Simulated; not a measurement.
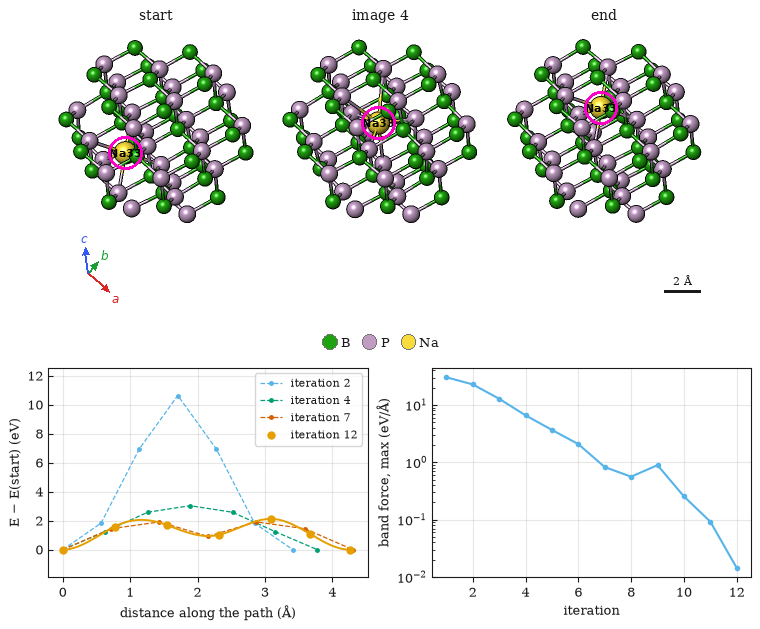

A search for the minimum-energy path of a defect cell of composition NaB16P16 (cell charge +1) (33 atoms in the cell) by the nudged elastic band. Images are numbered from 0 (start) to 6 (end). The plot follows the band through its iterations. Style: ball-and-stick. Shown: the atoms within 5.2 Å of the middle of the path, slightly off an axis. The moving atom is ringed, with any periodic copies. Bonds to atoms that aren't drawn are left out.

Computed with DFT PBE, scalar-relativistic, plane waves, PAW. Set-up: plane-wave cutoff 420 eV; k-point mesh 2 × 2 × 2; Gaussian smearing 0.02 eV; 5 movable images; climbing image.

Question: Judge this run.

Answer: The run is converged, with reservations. The band converged in 12 iterations. The largest component of the band force went from 30 to 0.014 eV/Å. The climbing image converged on the top of the path. Its curvatures weren't checked. The first iteration put the highest image at 18.35 eV. The barrier is about 2.13 eV in both directions, with image 4 at the top; the ends have the same energy. The profile has 2 maxima (images 2, 4) with a dip at image 3 (+1.02 eV), so the process runs in steps.

Limits of the set-up: the periodic images lie only 7.9 Å apart, so the values are limited by the cell's size; the cell is charged, on a uniform background, and energies carry no finite-size correction.

The run took 3.8 min on 4 threads of INTEL(R) XEON(R) PLATINUM 8581C CPU @ 2.10GHz (Emerald Rapids), with other jobs on the host, peak memory 1.9 GiB.
